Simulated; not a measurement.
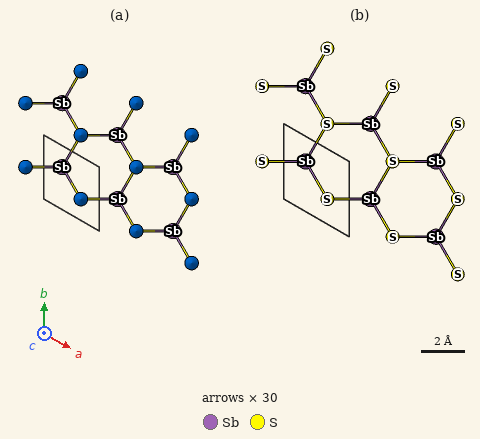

The structure of solid SbS2 (a generated structure, set up in P-6m2) (coarse preliminary run) before (left) and after (right) a relaxation, at one scale. The blue arrows give the displacements (the part carried along by the change of the cell is left out), magnified 30 times.

The picture is a ball-and-stick view of the cell of the calculation, repeated 3 × 2 × 1 with one cell outlined, seen along the c axis.

Case: W → Sb on all its sites, cell and atoms relaxed.

Method: DFT PBEsol, scalar-relativistic, plane waves, PAW.

Input file:
```yaml
crystal:
  lattice:
    - [3.0156052484, 0.0, 0.0]
    - [-1.5078026242, 2.6115907529, 0.0]
    - [0.0, 0.0, 16.2518951915]
  atoms:
    - { symbol: Sb, position: [0.3333333333, 0.6666666667, 0.0] }
    - { symbol: S, position: [0.6666666667, 0.3333333333, 0.907576148] }
    - { symbol: S, position: [0.6666666667, 0.3333333333, 0.092423852] }
basis:
  ecutwfc: 420
kpoints:
  mp_grid: { grid: [6, 6, 2] }
hamiltonian:
  xc: pbesol
scf:
  occupations: { method: gaussian, width: 0.1 }
output:
  forces: true
  stress: true
  eigenvalues: true
relax:
  adjacent_minimum: "off"
  f_tol: 0.05
  max_steps: 60
  cell: { stress_tol: 0.5 }
```

Run as
```bash
dft run input.yaml --threads 1 --pin off --max-ram 2560MiB --backend cpu --events-out ev --progress --plain --runs-dir out
```

Summarise the run.

The energy falls by 4.135 eV per cell of the calculation in 5 accepted moves (6 points after the start). Largest force component: 7.7 eV/Å at the start, 0.0068 eV/Å at the end. The pressure goes from 26.86 to 0.29 GPa. At 1 point the geometry stayed and the basis and grid were re-selected for the new cell (energy shift of 42.0 meV per cell of the calculation at most each time). The largest moves relative to the cell, 0.16 Å, are those of S2 and S3. S3 goes along +c. Sb stays in place. The volume changes by +41.1 %, with a = b 3.016 → 3.550 Å (+17.7 %), c 16.252 → 16.543 Å (+1.8 %). Some distances before and after: Sb1–S2 2.299 → 2.654 Å. Bond angles that change, for instance: S2–Sb1–S3 81.6° → 78.9°. The space group stays P-6m2 (No. 187). The run took 29 s on 1 thread of Arm Neoverse V2, on a shared host, peak memory 0.37 GiB.

Limits of the set-up: without a dispersion correction the spacing of layers or molecules that only dispersion holds together is unreliable.
